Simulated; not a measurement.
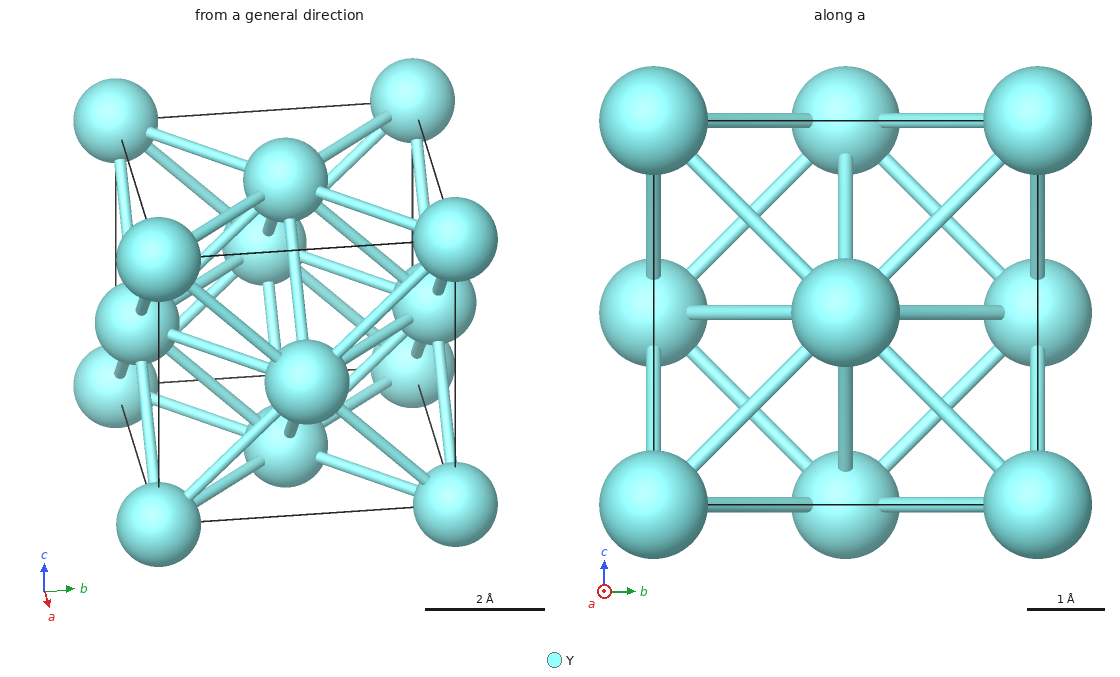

An orthographic ball-and-stick view of the structure, from a general direction and along the a axis. The lines enclose the conventional unit cell; boundary atoms appear with their images.

What is the cell content?

4 (yttrium), counting shared atoms by their share.

What are the crystal system and the lattice centring?

Face-centred cubic.

Space group?

Fm-3m (No. 225), with Y on 4a.

Which prototype does it follow?

Face-centred cubic (Cu type).

What extended units do the bonds make?

The bonds build a three-dimensional framework.

The model was built from a structure as deposited in the Crystallography Open Database. The cell was then strained or its atoms displaced on purpose. It went into a calculation with the program.

The r2SCAN single point behind this needed 8 s of wall time on one thread (processor not recorded). The program was a development build.
